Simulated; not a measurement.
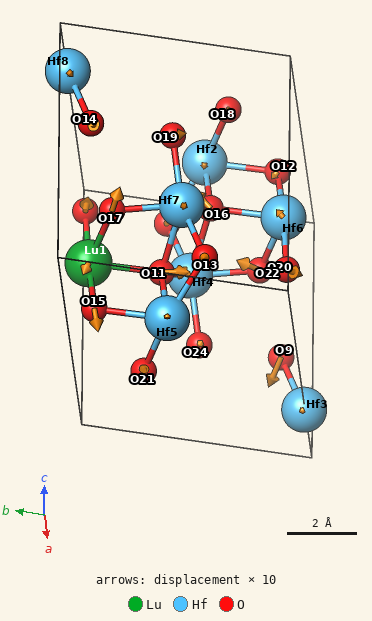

This is a relaxation of a defect cell of composition LuHf₇O₁₆. The starting structure is drawn; orange arrows show the displacements, magnified 10 times.

The picture is a ball-and-stick view of the cell of the calculation, seen from a free direction.

All numbers below come from DFT PBE, scalar-relativistic, plane waves, PAW. Set-up: plane-wave cutoff 420 eV; k-point mesh 2 × 2 × 2; occupations gaussian; smearing width 0.02 eV; mesh shifted by (0.5, 0.5, 0.5); collinear spin; atoms relaxed in a fixed cell; force threshold 0.03 eV/Å; at most 40 steps.

Atoms of which element are displaced furthest, and by how much?

Oxygen: up to 0.10 Å, against 0.06 Å for hafnium.

What did the optimiser do to the structure, and how much energy did it gain?

The largest move is that of an O atom, 0.10 Å roughly along [2 1 −1]. Largest moves by element: O 0.10 Å, Hf 0.06 Å, Lu 0.05 Å. The lattice vectors keep their values. Some distances before and after: Lu–O 2.150 → 2.258 Å, Lu–O 2.052 → 2.158 Å, Lu–O 2.171 → 2.271 Å, Lu–O 2.071 → 2.152 Å. Bond angles that change, for instance: Hf–O–Hf 145.6° → 150.7°, Hf–O–Hf 133.0° → 137.1°, Hf–O–Hf 101.5° → 104.8°. The energy falls by 0.501 eV per cell of the calculation in 4 geometry steps. The largest force component goes from 1.5 to 0.0094 eV/Å.

Limits of the set-up: the k-point mesh may be coarse for a cell with partly filled bands; the periodic images lie only 6.8 Å apart, so the values are limited by the cell's size.

Cost: the PBE relaxation behind this (24 atoms in its input) took 2.5 min of wall time on 8 threads of Arm Neoverse V1, with a peak memory of 2.1 GiB. Command: `dft run input.yaml --threads 8 --pin off --max-ram 16384MiB --backend cpu --events-out ev --progress --plain --runs-dir out`. The host was shared with other jobs. The program was a development build.
